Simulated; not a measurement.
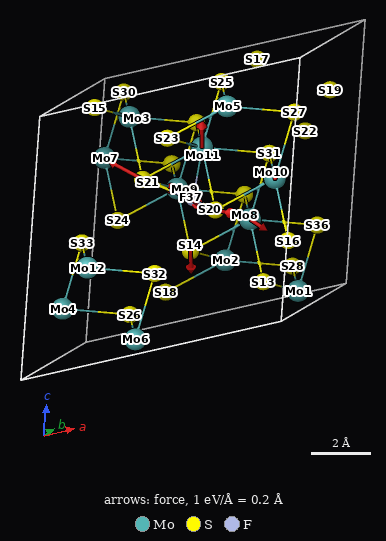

Starting geometry of a defect cell of composition Mo$_{12}$S$_{24}$F with the computed forces as red arrows. Style: ball-and-stick. Shown: the cell of the calculation (origin shifted), slightly off an axis.

Case: F interstitial, charge +0, atoms relaxed at the host's cell.

Level of theory: DFT PBE+D3(BJ), scalar-relativistic, plane waves, PAW. (plane-wave cutoff 420 eV; k-point mesh 2 × 2 × 2; occupations gaussian; smearing width 0.01 eV; mesh shifted by (0.5, 0.5, 0.5); collinear spin; atoms relaxed in a fixed cell; force threshold 0.025 eV/Å; at most 45 steps)

> What follows when this structure is relaxed?

It isn't relaxed: the largest force vector, on S atoms, is 7.04 eV/Å. The final displacements follow the starting forces only in part (cosine between the two patterns 0.46). The F atom moves most: 0.92 Å roughly along [1 1 1]. Largest moves by element: F 0.92 Å, Mo 0.19 Å, S 0.13 Å. The lattice vectors keep their values. Near-neighbour distances that change, for instance: F–S 1.869 → 2.498 Å, F–S 2.028 → 2.498 Å, Mo–Mo 3.150 → 3.000 Å, Mo–S 2.400 → 2.531 Å. Among the angles between lasting bonds that change: Mo–F–Mo 96.9° → 120.0°, Mo–F–Mo 101.8° → 120.0°, Mo–S–Mo 82.0° → 86.9°. Over 7 accepted moves (8 points after the start) the energy falls by 4.937 eV per cell of the calculation. Largest force component: 6.9 eV/Å at the start, 0.0097 eV/Å at the end. 1 step only repeated the SCF at the same geometry.

Cost: the PBE+D3(BJ) relaxation behind this (37 atoms in its input) took 2.7 min of wall time on 4 threads of AMD EPYC 9R45 (Zen 5), with a peak memory of 3 GiB. Launch command: `dft run input.yaml --threads 4 --pin off --max-ram 10240MiB --backend cpu --events-out ev --progress --plain --runs-dir out`. The machine was shared, and the program was a development build.
